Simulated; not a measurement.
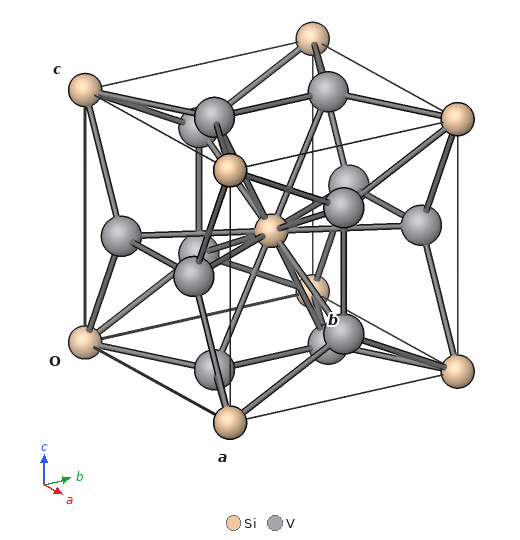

One unit cell is drawn above. Crystal: V3Si, the input geometry of an electronic-structure calculation (not necessarily at equilibrium). Symmetry computed with spglib at a tolerance of 0.002 Å; standard conventional cell.

```
Si V
1.0
     4.73800    0.00000    0.00000
     0.00000    4.73800    0.00000
     0.00000    0.00000    4.73800
Si V
2 6
Direct
  0.00000 0.00000 0.00000
  0.50000 0.50000 0.50000
  0.25000 0.00000 0.50000
  0.50000 0.75000 0.00000
  0.75000 0.00000 0.50000
  0.50000 0.25000 0.00000
  0.00000 0.50000 0.75000
  0.00000 0.50000 0.25000
```

What is its point group?

m-3m (Oh), order 48, cubic system: three fourfold axes, four threefold axes, six twofold axes, nine mirror planes, an inversion centre.

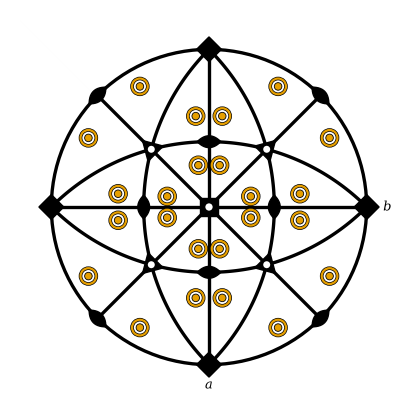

Stereographic projection: filled dots lie in the upper hemisphere, open rings in the lower; heavy lines are mirror planes (a heavy rim: a mirror in the plane of the page); lens, triangle, square and hexagon are 2-, 3-, 4- and 6-fold axes, a lens in an open square is −4, a triangle in an open hexagon −6; thin dashed diameters join the ends of axes that lie in the page; a small open circle marks inversion. The poles are one general form. The c axis points at the viewer.

What does this class allow?

Class m-3m is centrosymmetric, so neither piezoelectric nor pyroelectric; it is not chiral. Its Laue class is m-3m.

The run behind this (8 atoms in its input) took 6.5 s of wall time on 2 threads of Intel Xeon Platinum 8375C (Ice Lake), with a peak memory of 0.5 GiB. The command was `dft run input.yaml --threads 2 --pin off --max-ram 5120MiB --backend cpu --events-out ev --progress --plain --runs-dir out`. The host was shared with other jobs. The program was a development build.
